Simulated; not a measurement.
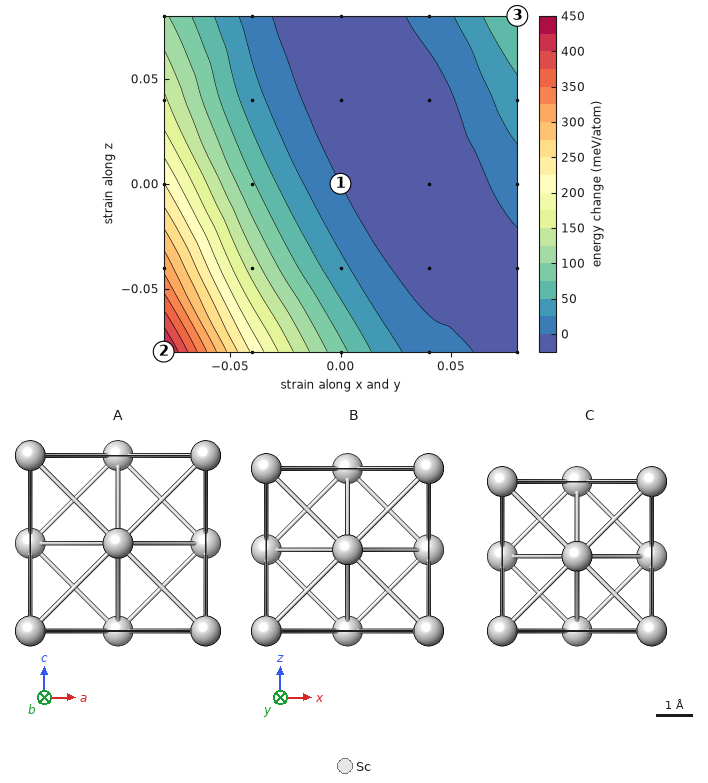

A scan of crystalline Sc (Fm-3m): the cell is strained equally along x and y and separately along z, with the atoms kept at their fractional coordinates. x, y and z are the Cartesian axes of the input. The map is interpolated between the computed points (dots). The frames are shuffled; each belongs to one numbered point. A ball-and-stick model of the conventional cell (4 times the calculation's cell), seen along the b axis. Lengths and directions refer to the drawn axes.

Theory: DFT r2SCAN, scalar-relativistic, plane waves, PAW. Set-up: plane-wave cutoff 500 eV; k-point mesh 18 × 18 × 18; occupations gaussian; smearing width 0.15 eV; no spin polarisation. Energies (free energies at the smearing named) are counted from the cell as listed in its source, which wasn't relaxed.

Which frame belongs to which numbered point?

Answer. Point 1 is frame B, at (0.000, 0.000) and 0 meV/atom; 2 is frame C, at (−0.080, −0.080) and 437 meV/atom; 3 is frame A, at (0.080, 0.080) and 81 meV/atom. In pairs of (strain along x and y; strain along z): the lowest computed point lies at (0.040, 0.000) (−19 meV/atom), the highest at (−0.080, −0.080) (437 meV/atom). The valley is tilted: raising the in-plane strain is made harder by raising the strain along z. Over the ranges scanned the energy rises more along the first axis, the in-plane strain. The pressure runs from −6.7 GPa at (0.080, 0.080) to 26.2 GPa at (−0.080, −0.080).

Timing: 25 of the runs behind this (r2SCAN single point) needed 4.8 to 20 s of wall time each (median 12 s), on one thread of Arm Neoverse V1. Launch command: `dft run input.yaml --threads 1 --pin off --max-ram 2560MiB --backend cpu --events-out ev --progress --plain --runs-dir out`. The hosts were shared, and the program was a development build.
